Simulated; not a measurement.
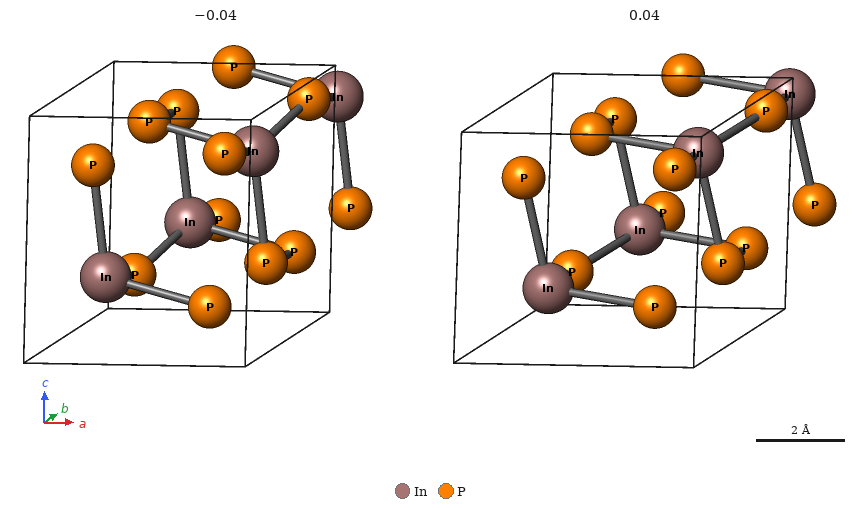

Crystalline InP3 (set up in R-3m), under biaxial strain in the a–b plane (c and atoms relaxed), with energies (extrapolated to zero smearing) counted from the relaxed crystal, which is the row at zero. The picture shows the first and the last member. A ball-and-stick model of the cell of the calculation, repeated 1 × 2 × 1 with one cell outlined, seen slightly off an axis.

Computed with an electronic-structure code: DFT PBE, scalar-relativistic, plane waves, PAW. (plane-wave cutoff 420 eV; k-point mesh 6 × 6 × 6; occupations gaussian; smearing width 0.1 eV; no spin polarisation; force threshold 0.008 eV/Å)

```json
{"strain": "−0.04", "energy (meV/atom)": "19.20", "a (Å)": "5.292", "c (Å)": "5.732"}
{"strain": "−0.02", "energy (meV/atom)": "?", "a (Å)": "?", "c (Å)": "?"}
{"strain": "0.0", "energy (meV/atom)": "0.00", "a (Å)": "5.512", "c (Å)": "5.512"}
{"strain": "0.02", "energy (meV/atom)": "4.41", "a (Å)": "5.623", "c (Å)": "5.427"}
{"strain": "0.04", "energy (meV/atom)": "17.34", "a (Å)": "5.733", "c (Å)": "5.357"}
```

Estimate the missing row from the others, and compare with the calculation.

A parabola through three neighbouring rows (−0.04, 0.0, 0.02) gives, with Lagrange weights, (0.3333)(19.20) + (1.0000)(0.00) + (−0.3333)(4.41) = 4.93 meV/atom. The calculation gives 4.79 meV/atom (a = 5.402 Å, c = 5.621 Å). The estimate is 0.14 meV/atom too high. From the first member to the last: In–P 3.139 → 2.850 Å, In–P 2.816 → 3.101 Å, In–P 2.637 → 2.741 Å.

The whole series:

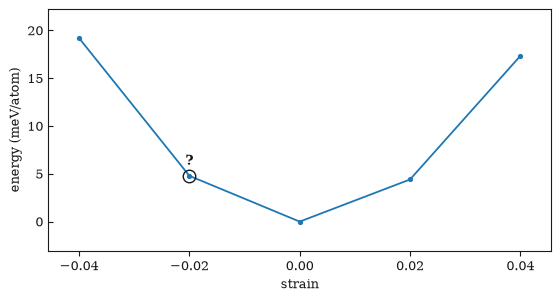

Wall time of the runs with 8 atoms in the input, where recorded: PBE single point, 14 s; PBE cell relaxation (4 runs), 2.6 to 3 min each. They ran on 2 threads of Intel Xeon at 2.5 GHz (Skylake/Cascade Lake). Launch command: `dft run input.yaml --threads 2 --pin off --max-ram 5120MiB --backend cpu --events-out ev --progress --plain --runs-dir out`. This isn't a like-for-like benchmark. The hosts were shared with other jobs. The program was a development build.
